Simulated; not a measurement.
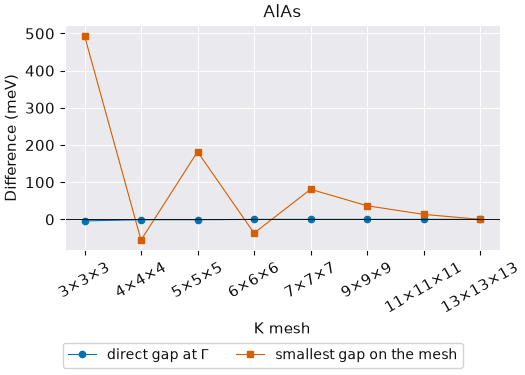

Gaps of AlAs, space group P1, 2 atoms in the cell, atoms moved at random, drawn with an rms of 0.05 Å (a = 4.00 Å, b = 4.00 Å, c = 4.00 Å, α = 60.00°, β = 60.00°, γ = 60.00°) as the k mesh is raised, all else fixed. The plot shows differences from the last run. Method: r2SCAN, built-in PAW, no spin polarisation, no spin-orbit coupling, 500 eV cutoff, Gaussian smearing of 0.05 eV.

Which k mesh is enough for 10 meV?

Answer. The direct gap at Γ stays within 10 meV of the last run throughout. The smallest gap on the mesh also hangs on how near the points fall to the band edges: over the last three meshes it lies between 1.657 and 1.694 eV, so it isn't settled to 10 meV.

```csv
k mesh,direct gap at Γ (eV),smallest gap on the mesh (eV)
3×3×3,2.538,2.151
4×4×4,2.541,1.602
5×5×5,2.541,1.839
6×6×6,2.542,1.620
7×7×7,2.542,1.738
9×9×9,2.542,1.694
11×11×11,2.542,1.671
13×13×13,2.542,1.657
```

Spin-orbit coupling is left out, which matters for As. The PAW data sets were made with another functional. LDA, GGA and most meta-GGA functionals understate gaps.

Time and hardware: 8 timed runs behind this took 5.1 s to 1.7 min of wall time each (median 16 s), on 2 threads of Intel Xeon at 2.5 GHz (Skylake/Cascade Lake). Launch command: `dft run input.yaml --threads 2 --pin off --max-ram 5632MiB --backend cpu --events-out ev --progress --plain --runs-dir out`. The hosts were shared with other jobs. The program was a development build.
